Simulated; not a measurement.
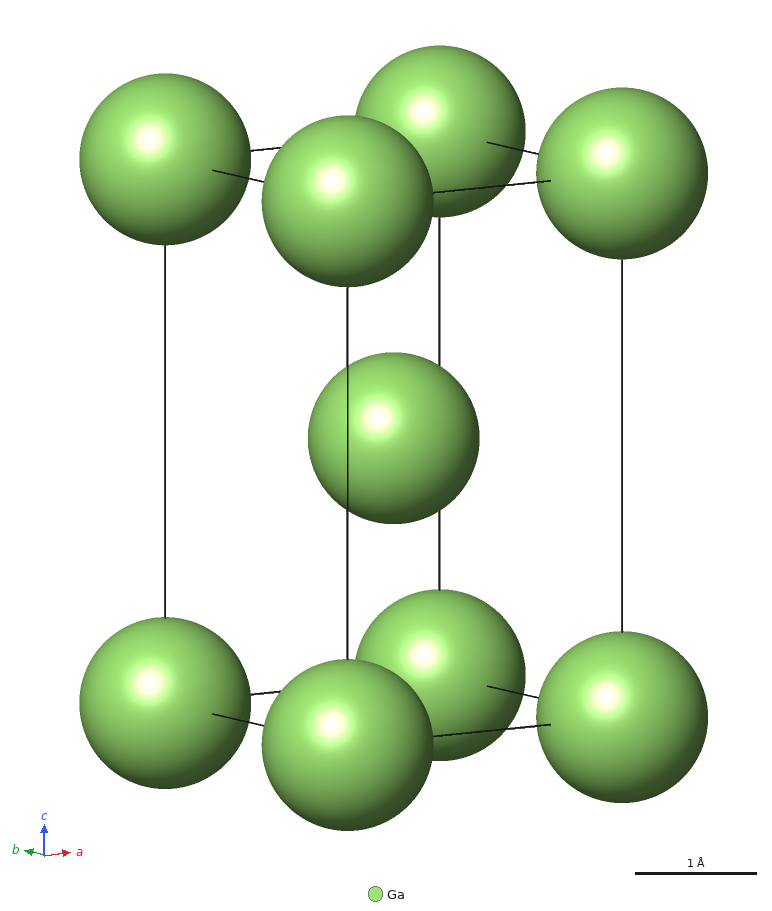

The figure gives a spheres-only picture of the atoms, viewed from a general direction. The edges of the conventional unit cell are marked.

The cell is given by a = 2.746 Å, b = 2.746 Å, c = 4.584 Å, α = 90.00°, β = 90.00°, γ = 90.00°.

**How many atoms does the cell contain?**

2 (gallium), counting shared atoms by their share.

**Give the crystal system and centring.**

Body-centred tetragonal.

**State the space group and its number.**

I4/mmm (No. 139), with Ga on 2a.

Provenance: a structure listed in the Materials Project. The cell was then strained or its atoms displaced on purpose. The program was used for an electronic-structure calculation on it.

Time and hardware: the run behind this took 5.8 s of wall time on one thread (processor not recorded). The program was a development build.
